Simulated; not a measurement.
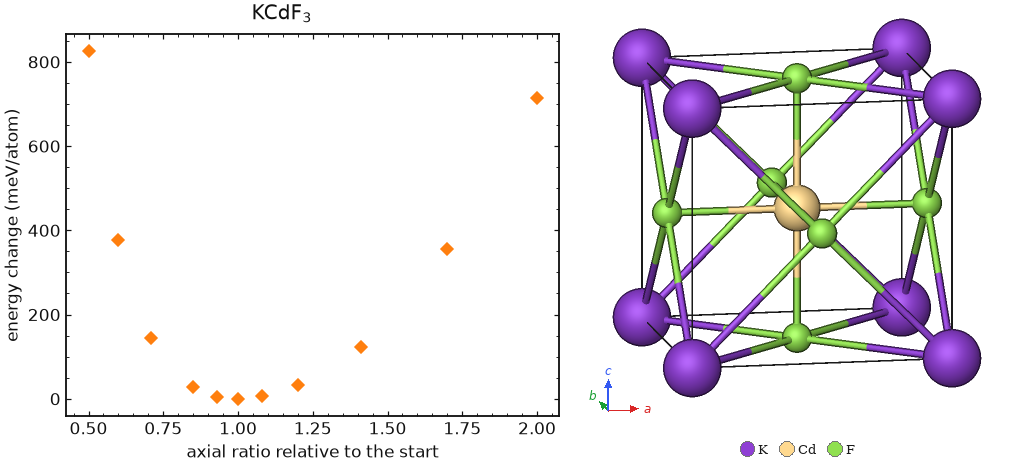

Energy change against relative axial ratio for KCdF₃, space group Pm-3m (No. 221). The cell is drawn beside the plot.

The energy change is 825 meV/atom at relative axial ratio 0.50 and 714 meV/atom at 2.00; the lowest computed point is at relative axial ratio 1.00 (0 meV/atom).

Calculation: deformation of a crystal at fixed volume, lengths along the axis scaled against those across it, fractional coordinates fixed, by plane-wave density functional theory with PAW datasets, free energies less that of the undisturbed cell; scalar-relativistic. Level: PBEsol, no spin polarisation.

| setting | value |
| --- | --- |
| wave cutoff | 420 eV |
| k mesh | 6×6×6 |
| occupations | Gaussian |
| smearing width | 0.05 eV |
| k shift | (0, 0, 0) (mesh steps) |
| start | as given |
| path | trigonal |
| axis direction | (0.5774, 0.5774, 0.5774) (Cartesian unit vector) |

Structure:
```yaml
crystal:
  lattice:
    - [4.38209, 0.00000, 0.00000]
    - [0.00000, 4.38209, 0.00000]
    - [0.00000, 0.00000, 4.38209]
  atoms:
    - { symbol: K, position: [0.00000, 0.00000, 0.00000] }
    - { symbol: Cd, position: [0.50000, 0.50000, 0.50000] }
    - { symbol: F, position: [0.00000, 0.50000, 0.50000] }
    - { symbol: F, position: [0.50000, 0.00000, 0.50000] }
    - { symbol: F, position: [0.50000, 0.50000, 0.00000] }
```

Keep in mind: gap closes along the scan on a mesh chosen for the insulator; reference crystal is not relaxed.

Timing: 11 of the runs behind this (PBEsol single point; inputs of 5 atoms) took 2.2 to 4.1 s of wall time each (median 3.8 s), on one thread (processor not recorded). The program was a development build.
